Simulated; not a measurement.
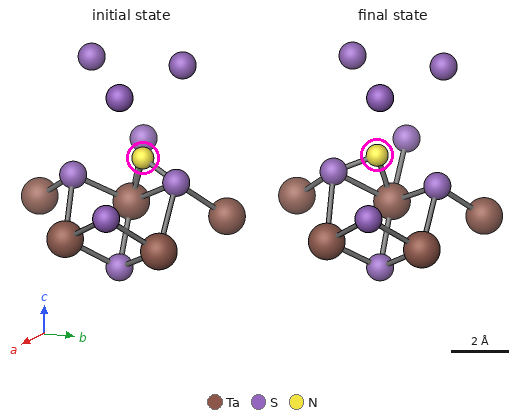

The two relaxed end points of a path for a defect cell of composition Ta₄S₈N (13 atoms in the cell). Style: ball-and-stick. Shown: the atoms within 4.1 Å of the middle of the path, from a free direction. The moving atom is ringed, with any periodic copies. Bonds to atoms that aren't drawn are left out.

These are results of DFT PBE, scalar-relativistic, plane waves, PAW, not measurements.

Input file:
```yaml
crystal:
  lattice:
    - [6.7579030798, 1.0e-10, 0.0]
    - [-3.3789515398, -5.8525157434, 0.0]
    - [0.0, 0.0, -6.7839134553]
  atoms:
    - { symbol: Ta, position: [-0.0080707669, 0.5089944227, -0.0090479288] }
    - { symbol: Ta, position: [0.5147080055, 0.5092953048, -0.0091284018] }
    - { symbol: Ta, position: [0.0010589894, 0.0045366958, 0.0225296673] }
    - { symbol: Ta, position: [0.4965179721, -0.0042568313, -0.004664359] }
    - { symbol: S, position: [0.1853048615, 0.3722909127, 0.2490985207] }
    - { symbol: S, position: [0.664815695, 0.3318422955, 0.222253792] }
    - { symbol: S, position: [0.177054411, 0.8161812316, 0.2268186902] }
    - { symbol: S, position: [0.6366852978, 0.8160836205, 0.2267906393] }
    - { symbol: S, position: [0.8397119547, 0.1660072652, 0.7804022644] }
    - { symbol: S, position: [0.3239979997, 0.1661127776, 0.7804000795] }
    - { symbol: S, position: [0.8387401974, 0.6795458105, 0.7732093607] }
    - { symbol: S, position: [0.3322743439, 0.6672205557, 0.7668099023] }
    - { symbol: "N", position: [0.0471791347, 0.0976591912, 0.3074675909] }
basis:
  ecutwfc: 420
  xc_grid: 2
kpoints:
  mp_grid: { grid: [4, 4, 4], shift: [0.0, 0.0, 0.0] }
hamiltonian:
  xc: pbe
scf:
  occupations: { method: gaussian, width: 0.1 }
output:
  forces: true
neb:
  images: 5
  f_tol: 0.05
  max_iterations: 70
  order_check: false
  final_atoms:
    - { symbol: Ta, position: [-0.0054127007, 0.4852919945, -0.0091284018] }
    - { symbol: Ta, position: [0.4992251966, 0.5034820279, -0.004664359] }
    - { symbol: Ta, position: [0.0034777064, -0.0010589894, 0.0225296673] }
    - { symbol: Ta, position: [0.5170651897, 0.0080707669, -0.0090479288] }
    - { symbol: S, position: [0.1793983228, 0.3633147022, 0.2267906393] }
    - { symbol: S, position: [0.6670266005, 0.335184305, 0.222253792] }
    - { symbol: S, position: [0.1869860511, 0.8146951385, 0.2490985207] }
    - { symbol: S, position: [0.6391268206, 0.822945589, 0.2268186902] }
    - { symbol: S, position: [0.840805613, 0.1612598026, 0.7732093607] }
    - { symbol: S, position: [0.3262953105, 0.1602880453, 0.7804022644] }
    - { symbol: S, position: [0.8421147779, 0.6760020003, 0.7804000795] }
    - { symbol: S, position: [0.3349462118, 0.6677256561, 0.7668099023] }
    - { symbol: "N", position: [0.0504800565, -0.0471791347, 0.3074675909] }
```

Command:
```bash
dft run input.yaml --threads 4 --pin off --max-ram 8192MiB --backend cpu --events-out ev --progress --plain --runs-dir out
```

### What barrier does the band find between them, and by what path?

The two ends have the same energy, and the highest point, image 3, lies 0.281 eV above the start. The N atom travels furthest, 0.99 Å from end to end, along −b, on a path that bends up to 0.14 Å away from the straight line. At the highest image its nearest neighbour (S) is 1.88 Å away, against 1.66 Å at the start, and the surrounding atoms stand up to 0.20 Å off the mean of their end positions. Breaking: N–S (1.66 → 2.52 Å). Forming: N–S (2.52 → 1.66 Å). The band is converged.

Energies of the converged images:

| image | path (Å) | E (eV) |
| --- | --- | --- |
| 0 | 0.00 | 0.000 |
| 1 | 0.23 | 0.035 |
| 2 | 0.45 | 0.165 |
| 3 | 0.68 | 0.281 |
| 4 | 0.90 | 0.166 |
| 5 | 1.13 | 0.036 |
| 6 | 1.35 | 0.000 |

The geometry at the top of the path:

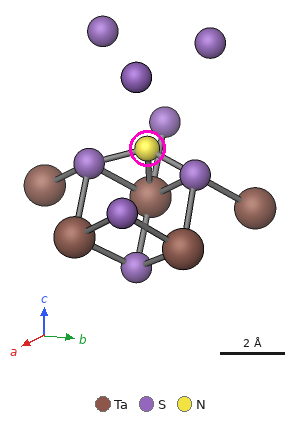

Limits of the set-up: the cell has an odd number of electrons but was run without spin polarisation; the periodic images lie only 6.8 Å apart, so the values are limited by the cell's size.

The PBE path search behind this (13 atoms in its input) took 5.8 min on 4 threads of AMD EPYC 9R14 (Zen 4), with a peak memory of 2.8 GiB. The host was shared, and the program was a development build.
